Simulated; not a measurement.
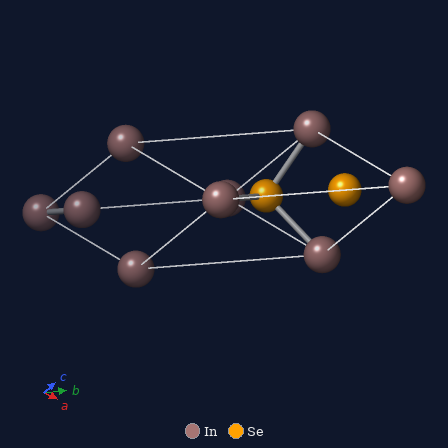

System: InSe, space group R3m (No. 160). The picture shows the cell.

Starting cell:
```xyz
4
Lattice="2.0000 1.1547 8.3167 -2.0000 1.1547 8.3167 0.0000 -2.3094 8.3167" Properties=species:S:1:pos:R:3 pbc="T T T"
In    0.0000    0.0000    0.0000
In    0.0000    0.0000    2.7994
Se    0.0000    0.0000   15.3567
Se    0.0000    0.0000   20.7085
```

Computed with an electronic-structure code: deformation of a crystal at fixed volume, lengths along the axis scaled against those across it, fractional coordinates fixed, by plane-wave density functional theory with PAW datasets, free energies less that of the undisturbed cell, pressure positive in compression; scalar-relativistic. Level: PBEsol, no spin polarisation.

wave cutoff 420 eV; k mesh 12×12×12; occupations Gaussian; smearing width 0.03 eV; k shift (0, 0, 0) (mesh steps); start as given; path axial; axis direction (0, 0, 1) (Cartesian unit vector).

Predict the energy change, pressure and gap on the k mesh against relative axial ratio. The relative axial ratio takes the values 0.80, 0.85, 0.92, 0.96, 1.00, 1.05, 1.10, 1.20.

The energy change is 209 meV/atom at relative axial ratio 0.80 and 131 meV/atom at 1.20; the lowest computed point is at relative axial ratio 1.00 (0 meV/atom), in a single well. The pressure goes from 1.650 GPa at relative axial ratio 0.80 to 1.454 GPa at 1.20, not monotonically, with a low of 0.199 GPa at 0.96. The gap on the k mesh stays open and runs from 0.302 eV at relative axial ratio 0.80 to 0.936 eV at 1.20, with its least value, 0.102 eV, at 0.96.

```tsv
axial ratio relative to the start	energy change (meV/atom)	pressure (GPa)	gap on the k mesh (eV)
0.80	209	1.650	0.302
0.85	103	0.819	0.235
0.92	23	0.278	0.134
0.96	4	0.199	0.102
1.00	0	0.240	0.295
1.05	12	0.420	0.594
1.10	40	0.701	0.852
1.20	131	1.454	0.936
```

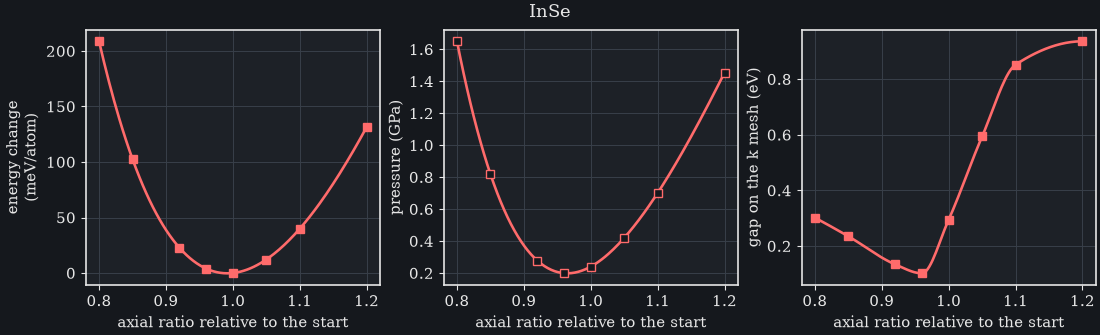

Caveats: reference crystal is not relaxed; the atomic fractions, and in a volume scan the shape, are frozen while scaling, which makes layered, chain and framework solids too stiff.

Timing: 7 of the runs behind this (PBEsol single point; inputs of 4 atoms) needed 27 to 33 s of wall time each (median 31 s), on one thread of Intel Xeon 6975P-C (Granite Rapids). Launch command: `dft run input.yaml --threads 1 --pin off --max-ram 2560MiB --backend cpu --events-out ev --progress --plain --runs-dir out`. The hosts were shared, and the program was a development build.
